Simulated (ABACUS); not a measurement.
## Single-point calculation at one volume of an equation of state, with input and output: MnV (part 2 of 3)

Continued. System: MnV (Pm-3m, 2 atoms in the cell). Method: Kohn-Sham DFT of a periodic cell, PBE, PseudoDojo NC SR 0.4.1 PBE standard, spin-polarised (ABACUS 3.10.1); cutoff 1360.57 eV, 9×9×9 k-mesh, fermi-dirac of 0.05 eV, collinear spins. The structure derives from an entry of the Crystallography Open Database. It belongs to a series of runs on one base structure; here: volume scaled by 0.94.

Geometry of the input (Å; fractional positions):
```
2.8408  0.0000  0.0000
0.0000  2.8408  0.0000
0.0000  0.0000  2.8408
Mn 0.0000  0.0000  0.0000
V  0.5000  0.5000  0.5000
```

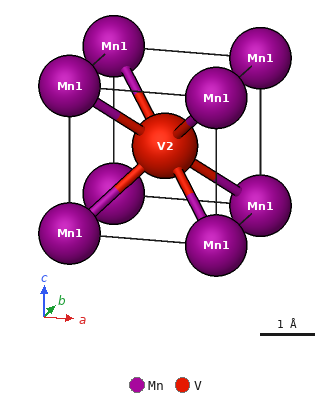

Fig. 1: The structure as given in the input (ball-and-stick view of the cell of the calculation, seen slightly off an axis; atoms are numbered from 1 in the order of the input).

Log, continued
```
 LCAO ALGORITHM --------------- ION=   1  ELEC=   7--------------------------------
          total magnetism (Bohr mag/cell) = 0.00900226
       absolute magnetism (Bohr mag/cell) = 0.292599
                        nelec for spin up = 14.0045
                      nelec for spin down = 13.9955

 Density error is 0.0131324064428
----------------------------------------------------------
     Energy           Rydberg                 eV
----------------------------------------------------------
 E_KohnSham     -365.4856932955      -4972.6879662990
 E_Harris       -365.7357005323      -4976.0894892615
 E_Fermi        1.4540416632         19.7832517484
----------------------------------------------------------

 LCAO ALGORITHM --------------- ION=   1  ELEC=   8--------------------------------
          total magnetism (Bohr mag/cell) = 0.0108679
       absolute magnetism (Bohr mag/cell) = 0.260326
                        nelec for spin up = 14.0054
                      nelec for spin down = 13.9946

 Density error is 0.00581595102628
----------------------------------------------------------
     Energy           Rydberg                 eV
----------------------------------------------------------
 E_KohnSham     -365.4858403448      -4972.6899670081
 E_Harris       -365.5223970284      -4973.1873462049
 E_Fermi        1.4551456808         19.7982726795
----------------------------------------------------------

 LCAO ALGORITHM --------------- ION=   1  ELEC=   9--------------------------------
          total magnetism (Bohr mag/cell) = 0.0149208
       absolute magnetism (Bohr mag/cell) = 0.221736
                        nelec for spin up = 14.0075
                      nelec for spin down = 13.9925

 Density error is 0.00225298644891
----------------------------------------------------------
     Energy           Rydberg                 eV
----------------------------------------------------------
 E_KohnSham     -365.4858082289      -4972.6895300490
 E_Harris       -365.4837539482      -4972.6615801251
 E_Fermi        1.4560995771         19.8112511035
----------------------------------------------------------

 LCAO ALGORITHM --------------- ION=   1  ELEC=  10--------------------------------
          total magnetism (Bohr mag/cell) = 0.00890715
       absolute magnetism (Bohr mag/cell) = 0.121552
                        nelec for spin up = 14.0045
                      nelec for spin down = 13.9955

 Density error is 0.000647073044829
----------------------------------------------------------
     Energy           Rydberg                 eV
----------------------------------------------------------
 E_KohnSham     -365.4859174988      -4972.6910167411
 E_Harris       -365.4432978053      -4972.1111460624
 E_Fermi        1.4565614997         19.8175358832
----------------------------------------------------------

 LCAO ALGORITHM --------------- ION=   1  ELEC=  11--------------------------------
          total magnetism (Bohr mag/cell) = 0.00477641
       absolute magnetism (Bohr mag/cell) = 0.0591688
                        nelec for spin up = 14.0024
                      nelec for spin down = 13.9976

 Density error is 0.000416156251536
----------------------------------------------------------
     Energy           Rydberg                 eV
----------------------------------------------------------
 E_KohnSham     -365.4859459581      -4972.6914039498
 E_Harris       -365.4611582706      -4972.3541501598
 E_Fermi        1.4568730802         19.8217751529
----------------------------------------------------------

 LCAO ALGORITHM --------------- ION=   1  ELEC=  12--------------------------------
          total magnetism (Bohr mag/cell) = 0.00123647
       absolute magnetism (Bohr mag/cell) = 0.0217922
                        nelec for spin up = 14.0006
                      nelec for spin down = 13.9994

 Density error is 0.000393384848643
----------------------------------------------------------
     Energy           Rydberg                 eV
----------------------------------------------------------
 E_KohnSham     -365.4859533188      -4972.6915040980
 E_Harris       -365.4947467128      -4972.8111443609
 E_Fermi        1.4569104880         19.8222841128
----------------------------------------------------------

 LCAO ALGORITHM --------------- ION=   1  ELEC=  13--------------------------------
          total magnetism (Bohr mag/cell) = -0.000627086
       absolute magnetism (Bohr mag/cell) = 0.00928692
                        nelec for spin up = 13.9997
                      nelec for spin down = 14.0003

 Density error is 5.84882986053e-05
----------------------------------------------------------
     Energy           Rydberg                 eV
----------------------------------------------------------
 E_KohnSham     -365.4859636601      -4972.6916447984
 E_Harris       -365.4873715403      -4972.7107999915
 E_Fermi        1.4569891564         19.8233544512
----------------------------------------------------------

 LCAO ALGORITHM --------------- ION=   1  ELEC=  14--------------------------------
          total magnetism (Bohr mag/cell) = 8.70204e-05
       absolute magnetism (Bohr mag/cell) = 0.000963933
                        nelec for spin up = 14
                      nelec for spin down = 14

 Density error is 1.93001000086e-05
----------------------------------------------------------
     Energy           Rydberg                 eV
----------------------------------------------------------
 E_KohnSham     -365.4859647877      -4972.6916601399
 E_Harris       -365.4865273470      -4972.6993141520
 E_Fermi        1.4569861625         19.8233137175
----------------------------------------------------------

 LCAO ALGORITHM --------------- ION=   1  ELEC=  15--------------------------------
          total magnetism (Bohr mag/cell) = 5.12549e-06
       absolute magnetism (Bohr mag/cell) = 0.000203571
                        nelec for spin up = 14
                      nelec for spin down = 14

 Density error is 6.08471140927e-06
----------------------------------------------------------
     Energy           Rydberg                 eV
----------------------------------------------------------
 E_KohnSham     -365.4859647957      -4972.6916602492
 E_Harris       -365.4858598624      -4972.6902325586
 E_Fermi        1.4569844576         19.8232905205
----------------------------------------------------------

 LCAO ALGORITHM --------------- ION=   1  ELEC=  16--------------------------------
          total magnetism (Bohr mag/cell) = 7.84709e-06
       absolute magnetism (Bohr mag/cell) = 0.000127655
                        nelec for spin up = 14
                      nelec for spin down = 14

 Density error is 2.6638832538e-06
----------------------------------------------------------
     Energy           Rydberg                 eV
----------------------------------------------------------
 E_KohnSham     -365.4859647956      -4972.6916602480
 E_Harris       -365.4858322030      -4972.6898562332
 E_Fermi        1.4569835743         19.8232785033
----------------------------------------------------------

 LCAO ALGORITHM --------------- ION=   1  ELEC=  17--------------------------------
          total magnetism (Bohr mag/cell) = 8.19139e-08
       absolute magnetism (Bohr mag/cell) = 5.87281e-06
                        nelec for spin up = 14
                      nelec for spin down = 14

 Density error is 9.0383023989e-07
----------------------------------------------------------
     Energy           Rydberg                 eV
----------------------------------------------------------
 E_KohnSham     -365.4859647959      -4972.6916602512
 E_Harris       -365.4859070337      -4972.6908743569
 E_Fermi        1.4569834963         19.8232774412
----------------------------------------------------------

 LCAO ALGORITHM --------------- ION=   1  ELEC=  18--------------------------------
          total magnetism (Bohr mag/cell) = -3.13396e-06
       absolute magnetism (Bohr mag/cell) = 4.71595e-05
                        nelec for spin up = 14
                      nelec for spin down = 14

 Density error is 4.70319682825e-07
----------------------------------------------------------
     Energy           Rydberg                 eV
----------------------------------------------------------
 E_KohnSham     -365.4859647957      -4972.6916602491
 E_Harris       -365.4859766610      -4972.6918216847
 E_Fermi        1.4569836455         19.8232794711
----------------------------------------------------------

 LCAO ALGORITHM --------------- ION=   1  ELEC=  19--------------------------------
          total magnetism (Bohr mag/cell) = -5.61932e-07
       absolute magnetism (Bohr mag/cell) = 7.70137e-06
                        nelec for spin up = 14
                      nelec for spin down = 14

 Density error is 5.94465760762e-08
----------------------------------------------------------
     Energy           Rydberg                 eV
----------------------------------------------------------
 E_KohnSham     -365.4859647958      -4972.6916602499
 E_KS(sigma->0) -365.4857105968      -4972.6882016957
 E_Harris       -365.4859649534      -4972.6916623949
 E_band         -20.4718997882       -278.5344860039
 E_one_elec     -113.9496443103      -1550.3644476937
 E_Hartree      74.4443992187        1012.8680135611
 E_xc           -59.4821906300       -809.2967220902
 E_Ewald        -266.4980206762      -3625.8915869188
 E_entropy(-TS) -0.0005083979        -0.0069171084
 E_descf        0.0000000000         0.0000000000
 E_exx          0.0000000000         0.0000000000
 E_Fermi        1.4569837126         19.8232803852
----------------------------------------------------------

 charge density convergence is achieved
 final etot is -4972.6916602 eV
 EFERMI = 19.823280385 eV

 STATE ENERGY(eV) AND OCCUPATIONS    NSPIN == 2
SPIN UP :
 1/35 kpoint (Cartesian) = 0.0000 0.0000 0.0000 (650 pws)
       1       -59.4050     0.00137174
       2       -44.4970     0.00137174
       3       -28.1128     0.00137174
       4       -28.1128     0.00137174
       5       -28.1128     0.00137174
       6       -18.1958     0.00137174
       7       -18.1958     0.00137174
       8       -18.1958     0.00137174
       9        11.9209     0.00137174
      10        15.4524     0.00137174
      11        15.4524     0.00137174
      12        18.9009     0.00137174
      13        18.9009     0.00137174
      14        18.9009     0.00137174
      15        21.0749    1.84388e-14
      16        21.0749    1.84388e-14
      17        22.6310    5.62534e-28
      18        22.6310    5.62534e-28
      19        22.6310    5.62534e-28
      20        30.4765        0.00000
      21        30.4765        0.00000

 2/35 kpoint (Cartesian) = 0.039113 0.0000 0.0000 (665 pws)
       1       -59.4037     0.00823045
       2       -44.4941     0.00823045
       3       -28.1241     0.00823045
       4       -28.1109     0.00823045
       5       -28.1109     0.00823045
       6       -18.2320     0.00823045
       7       -18.1949     0.00823045
       8       -18.1949     0.00823045
       9        12.1950     0.00823045
      10        15.5938     0.00823045
      11        15.6094     0.00823045
      12        18.8863     0.00823045
      13        18.8863     0.00823045
      14        18.9859     0.00823045
      15        20.8809    5.36140e-12
      16        21.1487    2.52950e-14
      17        22.2667    4.92149e-24
      18        22.2667    4.92149e-24
      19        22.5238    2.87630e-26
      20        29.2926    4.63515e-85
      21        31.1102        0.00000

 3/35 kpoint (Cartesian) = 0.078225 0.0000 0.0000 (673 pws)
       1       -59.4006     0.00823045
       2       -44.4866     0.00823045
       3       -28.1527     0.00823045
       4       -28.1062     0.00823045
       5       -28.1062     0.00823045
       6       -18.3230     0.00823045
       7       -18.1927     0.00823045
       8       -18.1927     0.00823045
       9        12.9745     0.00823045
      10        15.9932     0.00823045
      11        16.0078     0.00823045
      12        18.8713     0.00823045
      13        18.8713     0.00823045
      14        19.2275     0.00823040
      15        20.3313    3.18591e-07
      16        21.3403    5.48427e-16
      17        21.4624    4.76291e-17
      18        21.4624    4.76291e-17
      19        22.2262    1.10642e-23
      20        27.0112    3.03095e-65
      21        32.7145        0.00000

 4/35 kpoint (Cartesian) = 0.11734 0.0000 0.0000 (673 pws)
       1       -59.3969     0.00823045
       2       -44.4781     0.00823045
       3       -28.1849     0.00823045
       4       -28.1009     0.00823045
       5       -28.1009     0.00823045
       6       -18.4252     0.00823045
       7       -18.1902     0.00823045
       8       -18.1902     0.00823045
       9        14.1217     0.00823045
      10        16.3326     0.00823045
      11        16.6597     0.00823045
      12        18.9166     0.00823045
      13        18.9166     0.00823045
      14        19.5215     0.00821080
      15        19.5767     0.00817152
      16        20.6373    6.99077e-10
      17        20.6373    6.99077e-10
      18        21.5589    6.91208e-18
      19        21.8134    4.25851e-20
      20        24.8701    1.20134e-46
      21        34.8471        0.00000

 5/35 kpoint (Cartesian) = 0.15645 0.0000 0.0000 (683 pws)
       1       -59.3945     0.00823045
       2       -44.4726     0.00823045
       3       -28.2059     0.00823045
       4       -28.0974     0.00823045
       5       -28.0974     0.00823045
       6       -18.4914     0.00823045
       7       -18.1885     0.00823045
       8       -18.1885     0.00823045
       9        15.3558     0.00823045
      10        16.2048     0.00823045
      11        17.4557     0.00823045
      12        18.6210     0.00823045
      13        19.0356     0.00823045
      14        19.0356     0.00823045
      15        19.8980     0.00150832
      16        20.0662    6.33589e-05
      17        20.0662    6.33589e-05
      18        21.4506    6.03792e-17
      19        21.6743    6.88300e-19
      20        23.5745    2.14988e-35
      21        36.9320        0.00000

 6/35 kpoint (Cartesian) = 0.039113 0.039113 0.0000 (673 pws)
       1       -59.4025      0.0164609
       2       -44.4910      0.0164609
       3       -28.1253      0.0164609
       4       -28.1200      0.0164609
       5       -28.1092      0.0164609
       6       -18.2364      0.0164609
       7       -18.2242      0.0164609
       8       -18.1938      0.0164609
       9        12.4603      0.0164609
      10        15.7260      0.0164609
      11        15.7674      0.0164609
      12        18.7049      0.0164609
      13        18.8465      0.0164609
      14        19.2246      0.0164608
      15        20.8710    1.30722e-11
      16        21.0931    1.53676e-13
      17        21.7611    2.42353e-19
      18        21.9139    1.14192e-20
      19        22.6598    3.79187e-27
      20        29.4826    2.07417e-86
      21        30.2409        0.00000

[... levels at 64 further k points ...]

-------------------------------------------------
 Total Magnetism (uB)
-------------------------------------------------
                        Mn1        -0.0000046095
                         V1         0.0000040476
-------------------------------------------------

 correction force for each atom along direction 1 is 1.01229e-13
 correction force for each atom along direction 2 is -5.45258e-14
 correction force for each atom along direction 3 is 3.30436e-13
------------------------------------------------------------------------------------------
 TOTAL-FORCE (eV/Angstrom)
------------------------------------------------------------------------------------------
                       Mn1         0.0000000000         0.0000000000         0.0000000000
                        V1         0.0000000000         0.0000000000         0.0000000000
------------------------------------------------------------------------------------------

----------------------------------------------------------------
 TOTAL-STRESS (KBAR)
----------------------------------------------------------------
        88.1980189155        -0.0000000000         0.0000000000
        -0.0000000000        88.1980189155         0.0000000000
         0.0000000000         0.0000000000        88.1980189155
----------------------------------------------------------------
 TOTAL-PRESSURE: 88.198019 KBAR

 --------------------------------------------
 !FINAL_ETOT_IS -4972.6916602499413784 eV
 --------------------------------------------
```

Standard output
```
ABACUS v3.10.1

               Atomic-orbital Based Ab-initio Computation at UStc

%%%%%%%%%%%%%%%%%%%%%%%%%%%%%%%%%%%%%%%%%%%%%%%%%%%%%%%%%%%%%%%%%%%%%%%%%%%%%%%%%%%%%%%%%%%%%%%%%%%%%%%%%
 Warning: the number of valence electrons in pseudopotential > 7 for Mn: [Ar] 3d5 4s2
 Warning: the number of valence electrons in pseudopotential > 5 for V: [Ar] 3d3 4s2
 Pseudopotentials with additional electrons can yield (more) accurate outcomes, but may be less efficient.
 If you're confident that your chosen pseudopotential is appropriate, you can safely ignore this warning.
%%%%%%%%%%%%%%%%%%%%%%%%%%%%%%%%%%%%%%%%%%%%%%%%%%%%%%%%%%%%%%%%%%%%%%%%%%%%%%%%%%%%%%%%%%%%%%%%%%%%%%%%%

 UNIFORM GRID DIM        : 36 * 36 * 36
 UNIFORM GRID DIM(BIG)   : 12 * 12 * 12
 ---------------------------------------------------------
 Self-consistent calculations for electrons
 ---------------------------------------------------------
 SPIN    KPOINTS         PROCESSORS  THREADS     NBASE
 2       70              4           4           70
 ---------------------------------------------------------
 Use Systematically Improvable Atomic bases
 ---------------------------------------------------------
 ELEMENT ORBITALS        NBASE       NATOM       XC
 Mn      4s3p3d1f-7au    35          1
 V       4s3p3d1f-7au    35          1
 ---------------------------------------------------------
 Initial plane wave basis and FFT box
 ---------------------------------------------------------
 -------------------------------------------
 SELF-CONSISTENT :
```

The PBE equation of state behind this (2 atoms in its input) took 35 s on 4 MPI ranks of AMD EPYC 7B13 (Zen 3). Command: `OMP_NUM_THREADS=1 mpirun -np 4 abacus > log`. The host was shared with other jobs, which can slow a run.
